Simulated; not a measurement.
System: SbO₂, space group C2/c (No. 15).

Structure:
```xyz
12
Lattice="6.0627 -2.4320 0.0075 6.0627 2.4320 0.0075 -1.3342 0.0000 5.2382" Properties=species:S:1:pos:R:3 pbc="T T T"
Sb    5.7291    1.0333    1.3171
Sb    5.0620   -1.0333    3.9362
Sb    2.3642    1.2160    2.6229
Sb    3.0313   -1.2160    0.0037
O     4.2128    0.4262    2.8050
O     5.9112    0.4262    5.0673
O     6.5783   -0.4262    2.4482
O     4.8799   -0.4262    0.1859
O     9.3602    0.2513    1.7089
O     2.0980    0.2513    0.9252
O     1.4309   -0.2513    3.5443
O     8.6931   -0.2513    4.3280
```

Computed with an electronic-structure code: Born effective charges by linear response at the zone centre, in units of the proton charge, Cartesian axes of the given cell; DFT, r2SCAN, plane waves, PAW. Level: r2SCAN, no spin polarisation.

| setting | value |
| --- | --- |
| periodic directions | 3 |
| potentials | PAW |
| wave cutoff | 500 eV |
| k mesh | 6×6×4 |

Predict the mean Born effective charge of each atom. The cases: Sb 1; Sb 2; Sb 3; Sb 4; O 1; O 2; O 3; O 4; O 5; O 6; O 7; O 8.

Sb 3 and Sb 4 share the largest size, 5.32 e, and the charges add up to 0.00 e. Sb 1 and Sb 2 are equally anisotropic; for Sb 1: its diagonal components run from 3.54 to 4.59 e.

| atom | mean Born effective charge (e) | Born charge xx (e) | Born charge zz (e) |
| --- | --- | --- | --- |
| Sb 1 | 4.13 | 4.274 | 4.588 |
| Sb 2 | 4.13 | 4.274 | 4.588 |
| Sb 3 | 5.32 | 5.695 | 5.119 |
| Sb 4 | 5.32 | 5.695 | 5.119 |
| O 1 | −2.47 | −2.968 | −2.391 |
| O 2 | −2.47 | −2.968 | −2.391 |
| O 3 | −2.47 | −2.968 | −2.391 |
| O 4 | −2.47 | −2.968 | −2.391 |
| O 5 | −2.26 | −2.017 | −2.463 |
| O 6 | −2.26 | −2.017 | −2.463 |
| O 7 | −2.26 | −2.017 | −2.463 |
| O 8 | −2.26 | −2.017 | −2.463 |

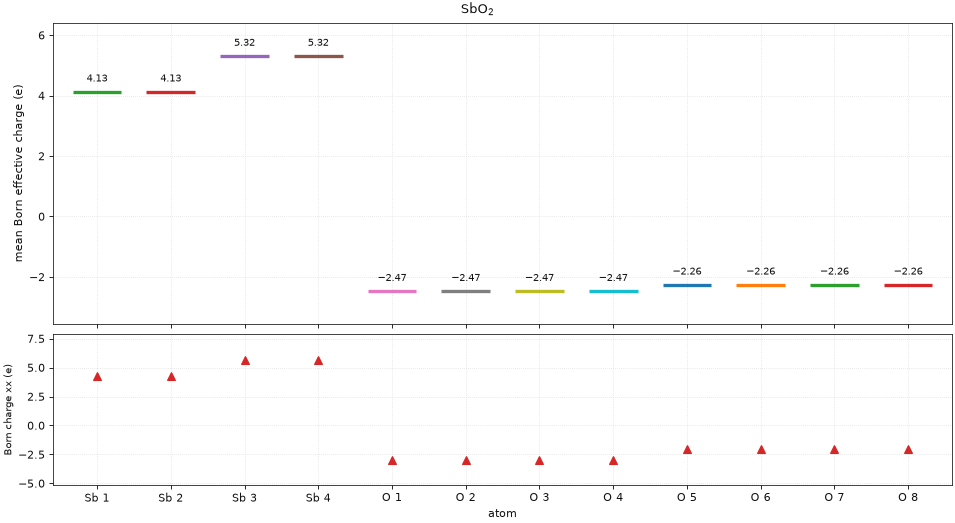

Caveats: empty bands loosely converged; reference bands not vouched for.

Time and hardware: the run behind this (12 atoms in its input) needed 3 min of wall time on one NVIDIA H100 GPU, with 2 threads of AMD EPYC 7R13 (Zen 3). The host was shared, and the program was a development build.
